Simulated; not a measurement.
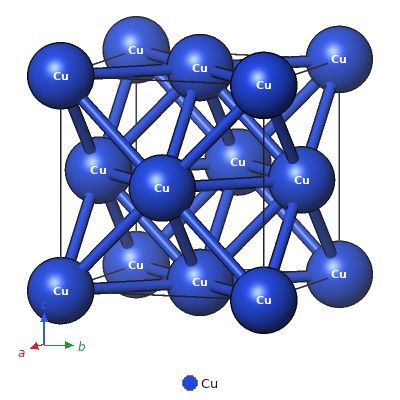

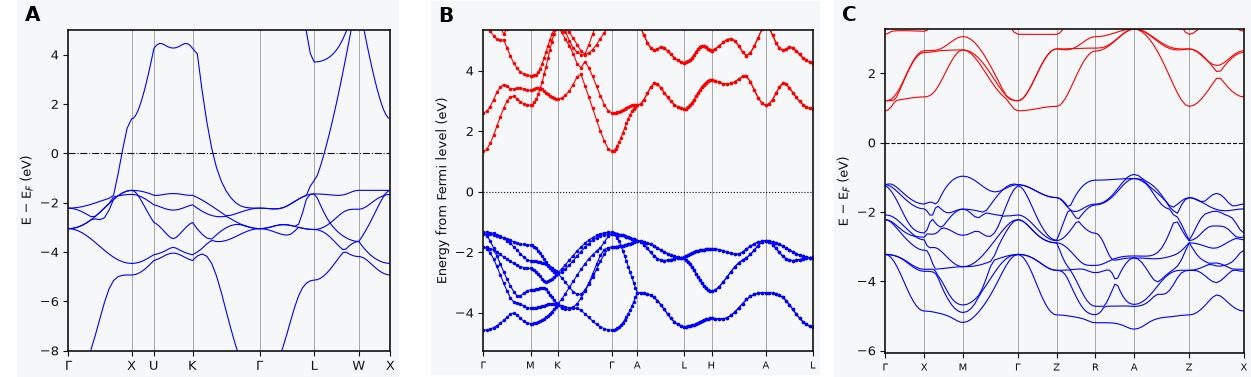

The first picture shows a structure, the second three computed band structures of different materials (energies from the Fermi level, put mid-gap where there is a gap). The structure was calculated with DFT, PBE, PAW with the program's default frozen-core files, scalar-relativistic, no spin polarisation.

Question: Which plot belongs to the structure shown?

Answer: A. The structure is Cu, space group Fm-3m (No. 225), 1 atom in the cell, and the calculation gives a metal. The others: B is MgSe, space group P6_3mc (No. 186), 4 atoms in the cell (PBE, gap 2.7 eV); C is BaTiO₃, space group P4mm, 5 atoms in the cell (PBE, gap 1.8 eV).

Cost: 3 timed runs behind this took 13 to 54 s of wall time each, on 1 to 2 threads of Arm Neoverse V1 or Intel Xeon Platinum 8259CL (Skylake/Cascade Lake). The hosts were shared, so the times are rough. The program was a development build.
